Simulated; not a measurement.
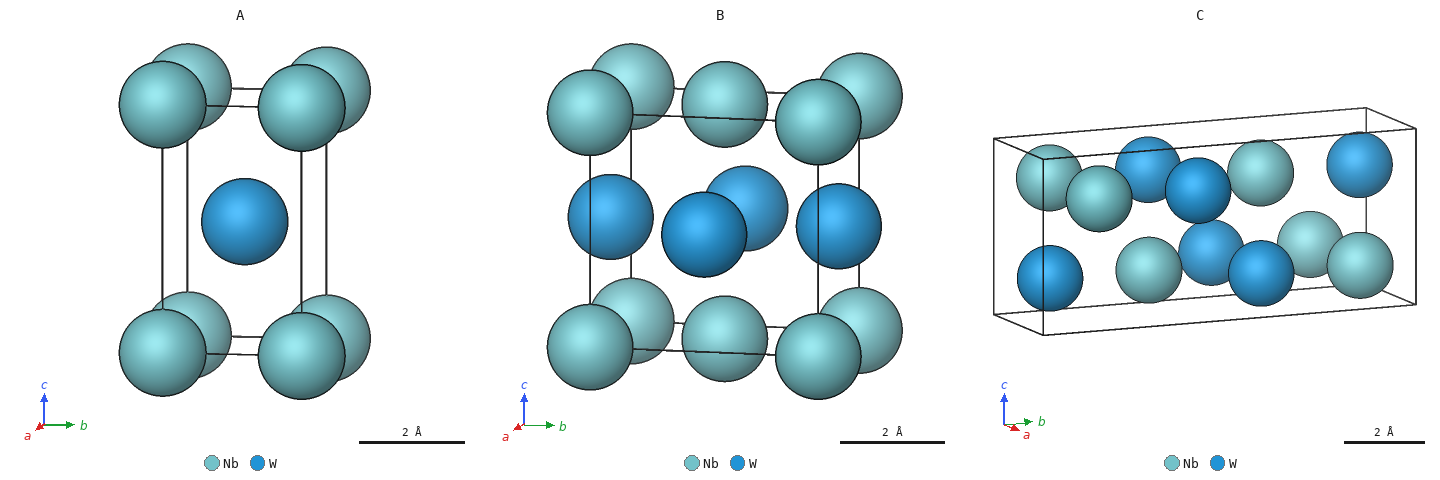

Three structures of NbW, each relaxed to rest (conventional cells in solid outline, small ones repeated, each panel with its own scale). Method: DFT PBE, scalar-relativistic, plane waves, PAW, without spin polarisation.

### Name the structure in each panel.

A: 2 atoms a cell on a primitive tetragonal lattice, P4/mmm; B: 4 atoms a cell on a base-centred orthorhombic lattice, Cmmm; C: 8 atoms a cell on a base-centred orthorhombic lattice, Cmcm.

### Which of these is lowest in energy, and how far above it do the others lie?

B, then A (+287 meV/atom) and C (+544 meV/atom), energies at zero smearing.

### Collect the results in a table.

| panel | structure | E − E(lowest) (meV/atom) | volume (Å³/atom) | gap (eV) |
| --- | --- | --- | --- | --- |
| B | Cmmm | 0 | 16.9 | metal |
| A | P4/mmm | 287 | 17.4 | metal |
| C | Cmcm | 544 | 17.8 | metal |

Some of these may be structure types tried for this composition rather than known phases, and the most stable form need not be among them. Gaps are taken on the k-mesh, the band path or extra points of each run.

Run times: 3 timed runs behind this (PBE cell relaxation; inputs of 2 to 4 atoms) took 77 s to 8.5 min of wall time each, on one thread of Arm Neoverse V1 or Arm Neoverse V2 (where recorded). Some hosts were shared, so the times are rough. The program was a development build.
